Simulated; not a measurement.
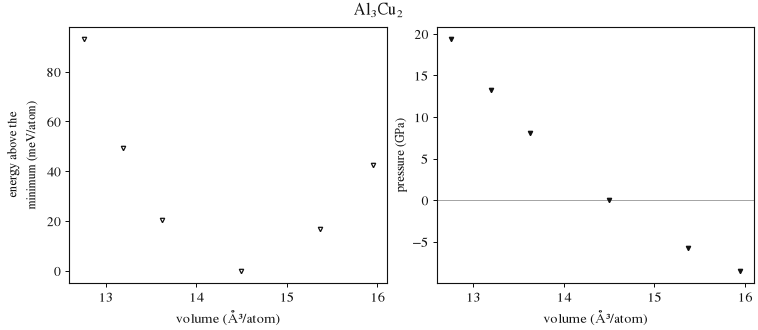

Plotted: energy above the minimum and pressure against volume for Al₃Cu₂, space group P-3m1 (No. 164).

The given structure:
```
CELL_PARAMETERS angstrom
4.09859 0.00000 0.00000
-2.04929 3.54948 0.00000
0.00000 0.00000 4.98210
ATOMIC_POSITIONS crystal
Al 0.00000 0.00000 0.00000
Al 0.33333 0.66667 0.35151
Al 0.66667 0.33333 0.64849
Cu 0.33333 0.66667 0.84229
Cu 0.66667 0.33333 0.15771
```

Method: third-order Birch-Murnaghan fit to density functional energies at scaled volumes of the given relaxed cell, shape and atoms relaxed at each volume (as far as symmetry leaves them free); energies count from the fitted minimum; plane waves with PAW datasets, Γ-centred k mesh. Level: PBEsol, no spin polarisation.

wave cutoff 420 eV; k mesh 12×12×8; occupations Gaussian; smearing width 0.1 eV.

The points at volume 14.061 Å³/atom and 14.931 Å³/atom are left out of the plot. What values does the calculation give there?

```csv
volume (Å³/atom),energy above the minimum (meV/atom),pressure (GPa)
14.061,4.7,3.68
14.931,4.4,-3.13
```

Time and hardware: 8 of the runs behind this (inputs of 5 atoms) took 27 to 79 s of wall time each (median 69 s), on one thread of AMD EPYC 9R45 (Zen 5) or Intel Xeon Platinum 8259CL (Skylake/Cascade Lake). The hosts were shared, so the times are rough. The program was a development build.
